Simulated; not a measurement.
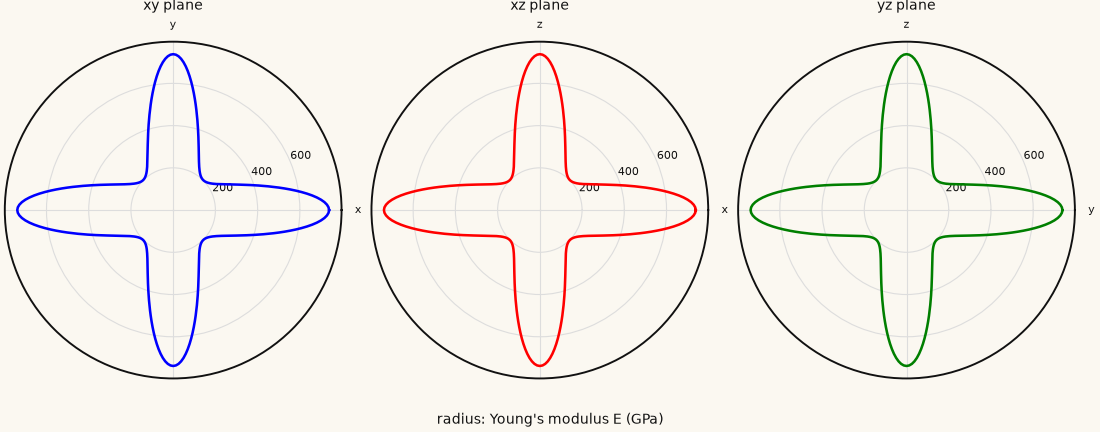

The picture above shows the Young's modulus as a function of direction in the xy, xz and yz planes for W₃N₄, space group Pm-3m (No. 221).

Structure:
```yaml
crystal:
  lattice:
    - [4.15742, 0.00000, 0.00000]
    - [0.00000, 4.15742, 0.00000]
    - [0.00000, 0.00000, 4.15742]
  atoms:
    - { symbol: W, position: [0.50000, 0.50000, 0.00000] }
    - { symbol: W, position: [0.00000, 0.50000, 0.50000] }
    - { symbol: W, position: [0.50000, 0.00000, 0.50000] }
    - { symbol: N, position: [0.50000, 0.50000, 0.50000] }
    - { symbol: N, position: [0.50000, 0.00000, 0.00000] }
    - { symbol: N, position: [0.00000, 0.50000, 0.00000] }
    - { symbol: N, position: [0.00000, 0.00000, 0.50000] }
```

Calculation: elastic stress-strain coefficients at zero temperature from small strains of the given cell, Voigt order xx yy zz yz xz xy, Cartesian axes of the cell vectors; plane waves with PAW datasets, Γ-centred k mesh. Level: LDA, no spin polarisation.

| setting | value |
| --- | --- |
| wave cutoff | 420 eV |
| k mesh | 8×8×8 |
| occupations | Fermi–Dirac |
| smearing width | 0.15 eV |
| ions | relaxed |
| strain amplitude | 0.005 |

This calculation gives: bulk modulus 389.3 GPa, shear modulus 121.4 GPa, least Young's modulus over all directions 161.7 GPa and largest 738.4 GPa.

Now the level changes from LDA to PBE, and the cell is that level's own (10.72 against 10.27 Å³/atom). What happens?

The bulk modulus falls from 389.3 to 344.1 GPa (−12 %), the shear modulus falls from 121.4 to 106.9 GPa (−12 %), the least Young's modulus over all directions falls from 161.7 to 150.7 GPa (−6.8 %) and the largest falls from 738.4 to 625.8 GPa (−15 %).

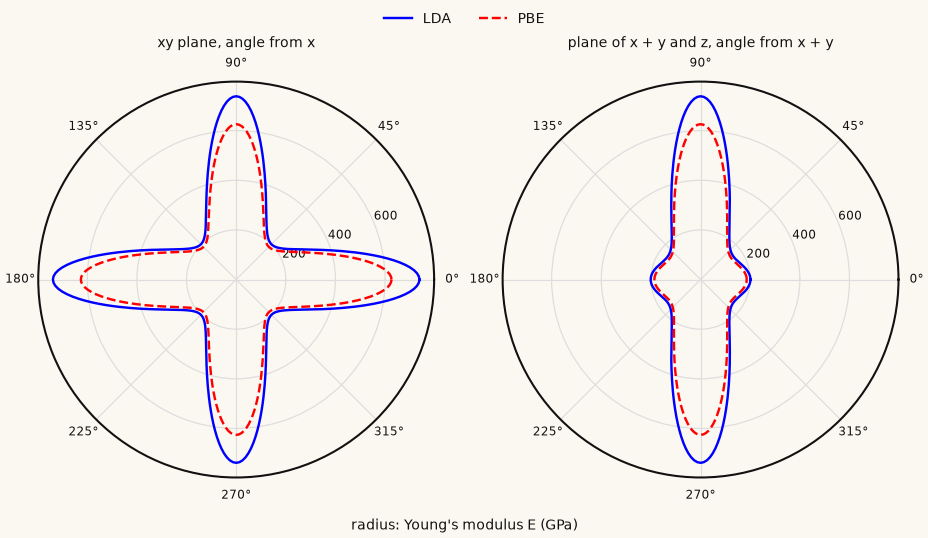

The two results together.

For both, limits of the calculation: cell is a saddle point at the zone centre; metal sensitive to the k mesh.

Wall-clock times with 7 atoms in the input: LDA elastic-constant run, 39 s; PBE elastic-constant run, 43 s. They ran on 2 threads of Arm Neoverse V1. Launch command: `dft run input.yaml --threads 2 --pin off --max-ram 7168MiB --backend cpu --events-out ev --progress --plain --runs-dir out`. The times give a sense of scale, and aren't a controlled comparison. The hosts were shared, so the times are rough. The program was a development build.
